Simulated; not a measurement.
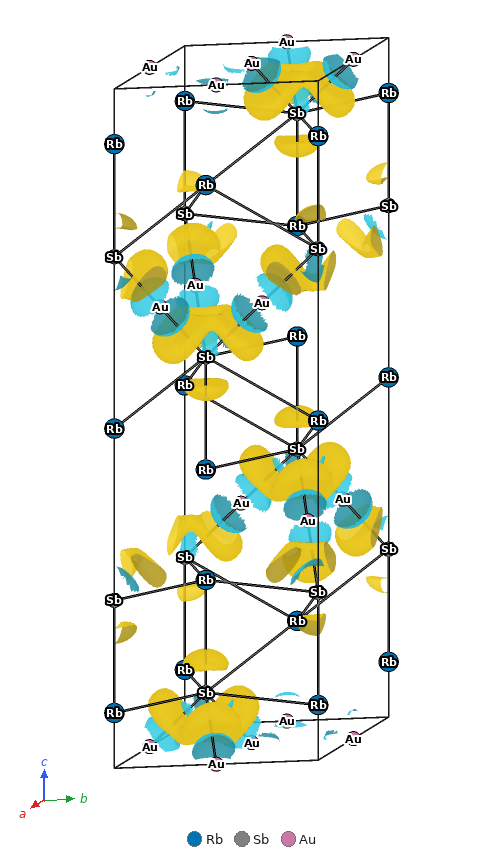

Rb$_{3}$Sb$_{2}$Au$_{3}$. Deformation density (self-consistent density less superposed neutral spherical atoms): yellow surfaces at +0.03 and cyan ones at −0.03 e/Å³, in the conventional cell seen slightly off an axis (the regions close to the nuclei are left out). Cores are masked to 1.0 Å (Rb), 0.9 Å (Sb) and 0.9 Å (Au).

Space group R-3m; not relaxed (largest force 0.8 eV/Å); the calculation finds a residual pressure of about 3 GPa at this fixed cell.

Method: DFT PBE, scalar-relativistic, plane waves, PAW.

In a PAW calculation such maps are meaningful between the atoms, not at the nuclei.

```yaml
crystal:
  lattice:
    - [6.44300, 0.00000, 0.00000]
    - [-3.22150, 5.57980, 0.00000]
    - [0.00000, 0.00000, 21.69000]
  atoms:
    - { symbol: Rb, position: [0.66667, 0.33333, 0.83333] }
    - { symbol: Rb, position: [0.00000, 0.00000, 0.50000] }
    - { symbol: Rb, position: [0.33333, 0.66667, 0.16667] }
    - { symbol: Rb, position: [0.66667, 0.33333, 0.41463] }
    - { symbol: Rb, position: [0.33333, 0.66667, 0.74797] }
    - { symbol: Rb, position: [0.00000, 0.00000, 0.08130] }
    - { symbol: Rb, position: [0.00000, 0.00000, 0.91870] }
    - { symbol: Rb, position: [0.66667, 0.33333, 0.25203] }
    - { symbol: Rb, position: [0.33333, 0.66667, 0.58537] }
    - { symbol: Sb, position: [0.66667, 0.33333, 0.58043] }
    - { symbol: Sb, position: [0.33333, 0.66667, 0.91377] }
    - { symbol: Sb, position: [0.00000, 0.00000, 0.24710] }
    - { symbol: Sb, position: [0.00000, 0.00000, 0.75290] }
    - { symbol: Sb, position: [0.66667, 0.33333, 0.08623] }
    - { symbol: Sb, position: [0.33333, 0.66667, 0.41957] }
    - { symbol: Au, position: [0.83333, 0.66667, 0.66667] }
    - { symbol: Au, position: [0.50000, 0.00000, 0.00000] }
    - { symbol: Au, position: [0.16667, 0.33333, 0.33333] }
    - { symbol: Au, position: [0.33333, 0.16667, 0.66667] }
    - { symbol: Au, position: [0.66667, 0.83333, 0.33333] }
    - { symbol: Au, position: [0.00000, 0.50000, 0.00000] }
    - { symbol: Au, position: [0.83333, 0.16667, 0.66667] }
    - { symbol: Au, position: [0.50000, 0.50000, 0.00000] }
    - { symbol: Au, position: [0.16667, 0.83333, 0.33333] }
```

> What does the deformation density say about the bonding?

Au–Sb (2.64 Å): Δρ is +0.08 e/Å³ at the midpoint.
Au–Au (3.22 Å): Δρ is +0.02 e/Å³ at the midpoint.
Rb–Rb (3.53 Å): Δρ is −0.012 e/Å³ at the midpoint.
Rb–Sb (3.60 Å): Δρ is +0.011 e/Å³ at the midpoint.
Over the whole cell, outside the masked cores, the largest gain, 0.08 e/Å³, lies 1.3 Å from an antimony nucleus and 1.4 Å from a gold one, and the largest loss lies at the edge of the masked core of Au.
The rearranged charge, half the integral of |Δρ|, is about 0.20 e an atom.
Bader charges: Rb +0.75, Sb −0.30 and Au −0.54 e.

> Metal or insulator at this level?

It is gapped, with a Kohn–Sham gap of 1.1 eV on the k-point mesh.

The run behind this (8 atoms in its input) took 60 s of wall time on 2 threads of Arm Neoverse V1, with a peak memory of 0.91 GiB. Command: `dft run input.yaml --threads 2 --pin off --max-ram 4096MiB --backend cpu --events-out ev --progress --plain --runs-dir out`. The host was shared, so the time is rough. The program was a development build.
